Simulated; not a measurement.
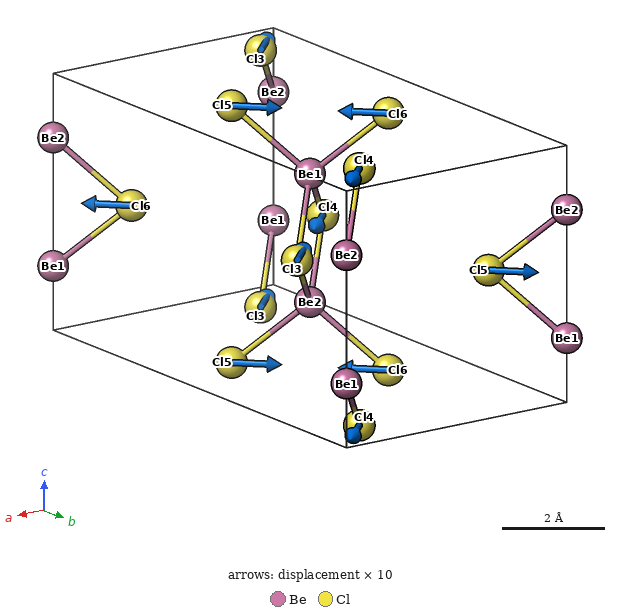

This is a relaxation of a crystal of BeCl2 (built on the BeCl2-type type). The starting structure is drawn; blue arrows show the displacements (the part carried along by the change of the cell is left out), magnified 10 times.

The picture is a ball-and-stick view of the conventional cell (2 times the calculation's cell), seen from a free direction. Lengths and directions refer to the drawn axes.

Method: DFT PBEsol, scalar-relativistic, plane waves, PAW. (plane-wave cutoff 420 eV; k-point mesh 8 × 8 × 8; occupations gaussian; smearing width 0.05 eV; no spin polarisation; cell and atoms relaxed; force threshold 0.01 eV/Å; at most 60 steps)

Atoms of which element are displaced furthest, and by how much?

Answer. Chlorine: up to 0.10 Å, against 0.00 Å for beryllium.

What happened in the run?

Answer. The largest moves relative to the cell, 0.10 Å, are those of Cl3, Cl4, Cl5 and Cl6. Cl6 goes along [2 −1 0]. Be stays in place. The drawn cell changes as follows: a 5.320 → 5.641 Å (+6.0 %), b 9.873 → 10.454 Å (+5.9 %), c 5.262 → 5.198 Å (−1.2 %); the volume changes by +10.9 %. Some distances before and after: Be1–Cl3 2.040 → 2.022 Å. The space group stays Ibam (No. 72). After 6 accepted moves (7 points after the start) the energy has fallen by 4.8 meV per atom. Largest force component: 0.18 eV/Å at the start, under 0.0001 eV/Å at the end. The pressure goes from −0.83 to 0.01 GPa. The SCF was repeated once at an unchanged geometry on a basis and grid sized afresh for the cell, which shifted the energy by 0.2 meV per atom at most.

The PBEsol cell relaxation behind this (6 atoms in its input) needed 69 s of wall time on 4 threads of Arm Neoverse N1, with a peak memory of 0.63 GiB. Launch command: `dft run input.yaml --threads 4 --pin off --max-ram 7168MiB --backend cpu --events-out ev --progress --plain --runs-dir out`. The host was shared with other jobs. The program was a development build.
